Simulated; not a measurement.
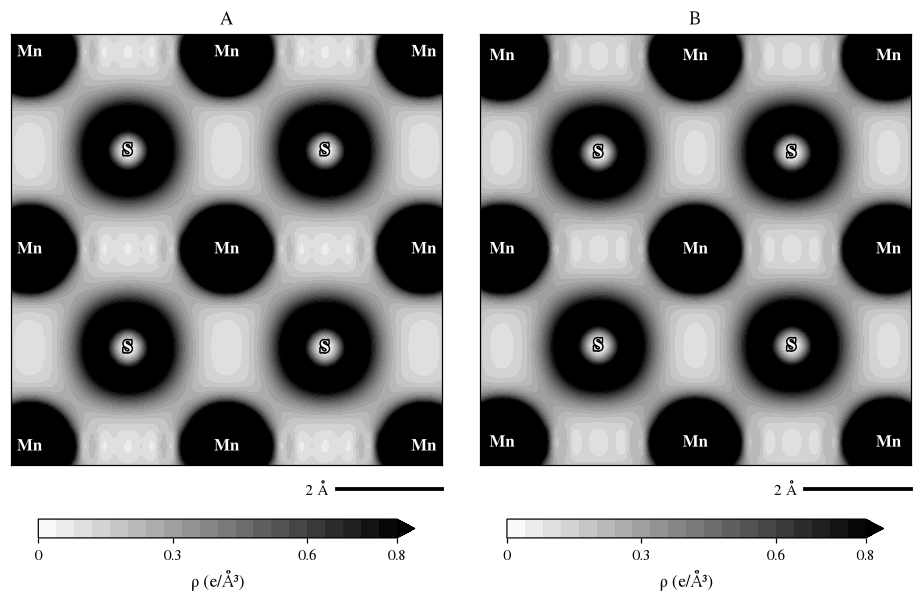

MnS. The valence electron density of two cells that differ in size, on the (101) plane of each (indices in the axes of the calculation cell), at one length scale and on one colour scale; one has 17.3 and the other 18.4 Å³ an atom.

All numbers below come from Kohn-Sham DFT of a periodic cell, PBE, PseudoDojo stringent.

In a pseudopotential calculation such maps are meaningful between the atoms, not at the nuclei.

The larger cell:

```
Mn S
1.0
     0.00000    2.63877    2.63877
     2.63877    0.00000    2.63877
     2.63877    2.63877    0.00000
Mn S
1 1
Direct
  0.00000 0.00000 0.00000
  0.50000 0.50000 0.50000
```

The smaller cell: a = 3.659 Å, b = 3.659 Å, c = 3.659 Å, α = 60.00°, β = 60.00°, γ = 60.00°.

**Which is the denser cell? Describe the effect of the change.**

Panel B is the smaller cell, by 6 % in volume. From the larger cell to the smaller, the shortest Mn–S contact goes from 2.64 to 2.59 Å, and the density at its midpoint from 0.3 to 0.32 e/Å³; the pressure goes from −4.7 to −1.7 GPa; the largest moment (Mn) goes from 4.3 to 4.2 μB.

Of two timed runs behind this (PBE single point; inputs of 2 atoms), the shorter took 26 s of wall time and the longer 28 s, on 2 threads of Arm Neoverse N1. Launch command: `dft run input.yaml --threads 2 --pin off --max-ram 5120MiB --backend cpu --events-out ev --progress --plain --runs-dir out`. The hosts were shared, and the program was a development build.
